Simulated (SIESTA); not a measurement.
## Energy of Li₂HfO₃ along an even scaling of the cell

System: Li₂HfO₃ (6 atoms in the cell).
Method: Kohn-Sham DFT of a periodic cell, PBEsol, PseudoDojo 0.4 standard, converted to PSML, no spin polarisation (SIESTA 5.4.2).

The 7 runs differ only in the geometry, by an even scaling of the cell at fixed fractional positions. The structure derives from a Materials Project entry.

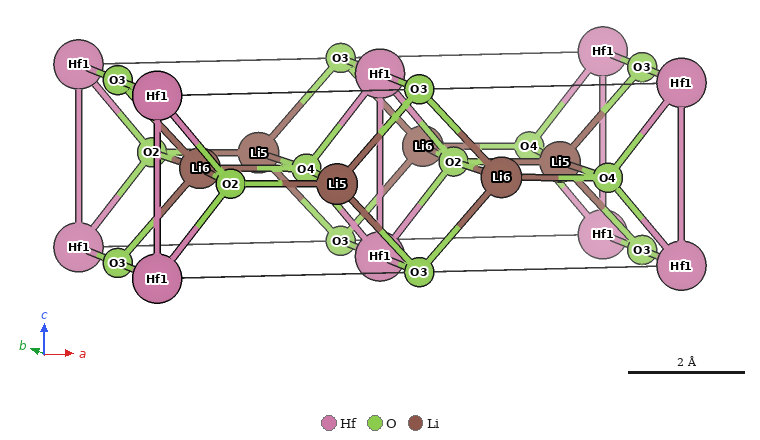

Figure 1. The structure of run 4 (ball-and-stick view of the cell 2 times as large as that of the calculation, set on its symmetry axes, seen slightly off an axis; atoms are numbered from 1 in the order of the input). An atom can appear more than once, as a periodic image.

**Input of run 4**
```
SystemName                      Li2HfO3
SystemLabel                     Li2HfO3
NumberOfSpecies                 3
NumberOfAtoms                   6
%block ChemicalSpeciesLabel
  1  72 Hf
  2   8 O
  3   3 Li
%endblock ChemicalSpeciesLabel

LatticeConstant                 1.0 Ang
%block LatticeVectors
     4.8206452264    -2.0963743200     0.0000000000
     4.8206452264     2.0963743200     0.0000000000
    -0.0691774549     0.0000000000     3.2072070487
%endblock LatticeVectors
AtomicCoordinatesFormat         Fractional
%block AtomicCoordinatesAndAtomicSpecies
     0.0000000000     0.0000000000     0.0000000000  1  Hf
     0.1402422900     0.1402422900     0.5093301100  2  O
     0.5000000000     0.5000000000     0.0000000000  2  O
     0.8597577100     0.8597577100     0.4906698900  2  O
     0.3433117200     0.3433117200     0.4928079300  3  Li
     0.6566882800     0.6566882800     0.5071920700  3  Li
%endblock AtomicCoordinatesAndAtomicSpecies

%block kgrid.MonkhorstPack
    7   0   0  0.0
    0   7   0  0.0
    0   0   8  0.0
%endblock kgrid.MonkhorstPack
XC.Functional                   GGA
XC.Authors                      PBEsol
PAO.BasisSize                   DZP
PAO.EnergyShift                 0.003 Ry
Mesh.Cutoff                     800 Ry
OccupationFunction              FD
ElectronicTemperature           0.05 eV
MaxSCFIterations                120
SCF.MustConverge                false
SCF.Mixer.Method                Pulay
SCF.Mixer.Weight                0.25
SCF.Mixer.History               8
SCF.DM.Tolerance                5.0e-05
SCF.H.Tolerance                 1.0e-03 eV
WriteForces                     true
Charge.Mulliken                 end
%block PAO.PolarizationScheme
  Li non-perturbative
%endblock PAO.PolarizationScheme
%block PAO.Basis
  Hf 5
  n=5 0 2
    3.241 0.000
  n=6 0 2
    8.114 0.000
  n=5 1 2
    3.929 0.000
  n=6 1 1
    8.114
  n=5 2 2
    7.842 0.000
  Li 3
  n=1 0 2
    2.788 0.000
  n=2 0 2
    9.500 0.000
  n=2 1 1
    9.500
%endblock PAO.Basis
```

Command:
```bash
siesta < Li2HfO3.fdf > Li2HfO3.out 2>&1
```

Lattice vectors (Å) and fractional positions of run 4:
```
   4.820645   -2.096374    0.000000
   4.820645    2.096374    0.000000
  -0.069177    0.000000    3.207207
Hf  0.000000  0.000000  0.000000
O   0.140242  0.140242  0.509330
O   0.500000  0.500000  0.000000
O   0.859758  0.859758  0.490670
Li  0.343312  0.343312  0.492808
Li  0.656688  0.656688  0.507192
```

Run 2 differs from it as follows:
```diff
-     4.8206452264    -2.0963743200     0.0000000000
-     4.8206452264     2.0963743200     0.0000000000
-    -0.0691774549     0.0000000000     3.2072070487
+     4.7554933854    -2.0680414641     0.0000000000
+     4.7554933854     2.0680414641     0.0000000000
+    -0.0682425098     0.0000000000     3.1638610994
```

**Results, with one run withheld**

```csv
run,volume per atom (Å³),"free energy per atom, from the lowest run given (meV)",pressure (GPa),gap on the mesh (eV)
1,10.156,14.35,9.34,3.99
2,10.372,?,?,?
3,10.588,0.00,1.63,3.89
4,10.804,0.07,−1.67,3.84
5,11.020,4.37,−4.65,3.79
6,11.236,12.48,−7.30,3.74
7,11.452,23.97,−9.69,3.69
```

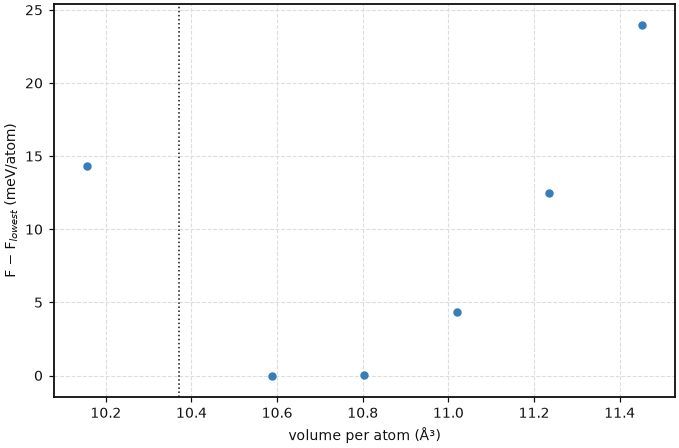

Figure 2. Free energy per atom of the runs given; the dotted line marks run 2.

Estimate the energy of run 2 from the others.

A cubic polynomial in V^(−2/3) (the Birch–Murnaghan form), fitted to the 6 runs given, misses them by at most 0.01 meV per atom. With x = V^(−2/3) − 0.20389 Å⁻², it reads F = 0.83651 − 1249.5 x + 2.875e+05 x² + 1.2034e+05 x³ (meV per atom). At run 2 it gives 4.58 meV per atom, and the run itself gives 4.58. The slope of the fit gives a pressure −dF/dV of 5.26 GPa there, and the run prints 5.24 GPa. The fit has its minimum at 10.691 Å³ per atom, where V d²F/dV² gives 163 GPa. Cell shape and fractional positions are held, so this is the stiffness under even scaling; the relaxed bulk modulus wasn't computed. The gap on the mesh goes, without turning, from 3.99 eV in run 1 to 3.69 eV in run 7; run 2 has 3.94 eV. These are gaps of this functional on this mesh, which can miss the band edges; they aren't the measured gap.

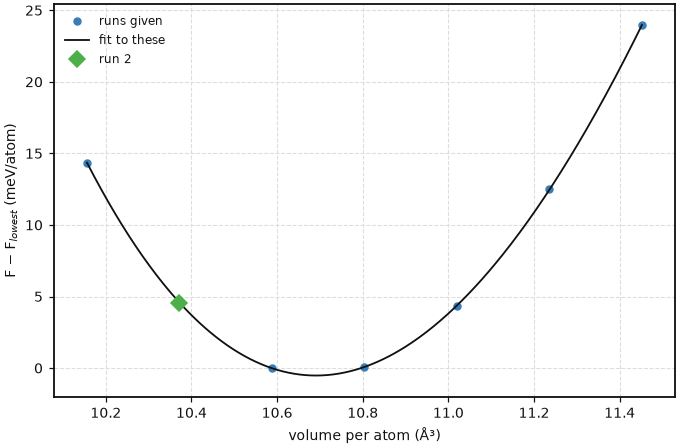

Figure 3. The fit and the withheld run.

**Some lines of the output (run 2)**
```
[...]
outcell: Cell volume (Ang**3)        :     62.2303
stepf: Fermi-Dirac step function
siesta: Etot    =     -3268.783030
siesta: FreeEng =     -3268.783030
        iscf     Eharris(eV)        E_KS(eV)     FreeEng(eV)     dDmax    Ef(eV) dHmax(eV)
siesta: E_KS(eV) =            -3278.4761
siesta: E_KS - E_eggbox =     -3278.4761
siesta: Etot    =     -3278.476076
siesta: FreeEng =     -3278.476076
siesta:         Fermi =      -8.018393
siesta: Cell volume =         62.230348 Ang**3
    Orbital volume contribution        =           5.621212 eV
```

Notes: Points of doubt noted for this run: mulliken charges of long orbitals. Spin–orbit coupling is left out, which matters for Hf. With a small basis of atomic orbitals these values can differ much from converged plane-wave results.

Timing: 7 timed runs behind this (PBEsol single point; inputs of 6 atoms) needed 2.7 to 3 min of wall time each (median 2.8 min), on one thread of Intel Xeon 6975P-C (Granite Rapids). Launch command of the longest: `siesta Li2HfO3.fdf > Li2HfO3.out 2>&1`. The hosts were shared with other jobs.
